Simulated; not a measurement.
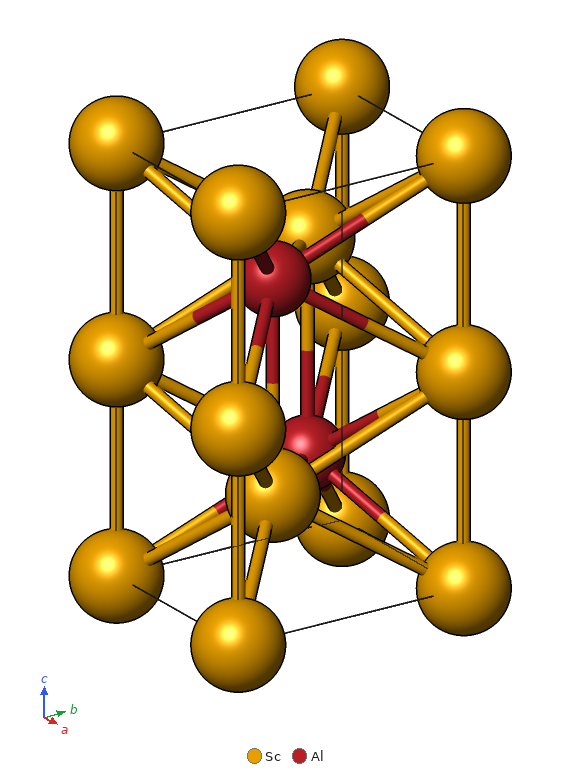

The figure gives a ball-and-stick picture of the atoms, viewed slightly off an axis. Atoms at the boundary of the conventional unit cell (the box) are drawn once for each face, edge or corner they touch.

Bonds shown: Al–Sc up to 3.35 Å, Sc–Sc up to 3.35 Å (cut-off distances).

### What is the formula unit?

Sc2Al. The cell holds 4 Sc, 2 Al, counting shared atoms by their share.

### To which lattice type does it belong?

Primitive hexagonal.

### What space-group symmetry does the structure have?

P6_3/mmc (No. 194), with Sc on 2a, Sc on 2d and Al on 2c.

### Structure type?

Ni₂In type.

### Does the bonding give isolated units, chains, sheets or a framework?

The bonds build a three-dimensional framework.

It goes back to a structure based on an entry of the Materials Project. What is shown is the relaxed result from the program, DFT PBEsol, scalar-relativistic, plane waves, PAW.

Run time: a run of the PBEsol cell relaxation behind this (6 atoms in its input) took 85 s of wall time on one thread of Intel Xeon Platinum 8259CL (Skylake/Cascade Lake), with a peak memory of 0.6 GiB. The host was shared with other jobs. The program was a development build.
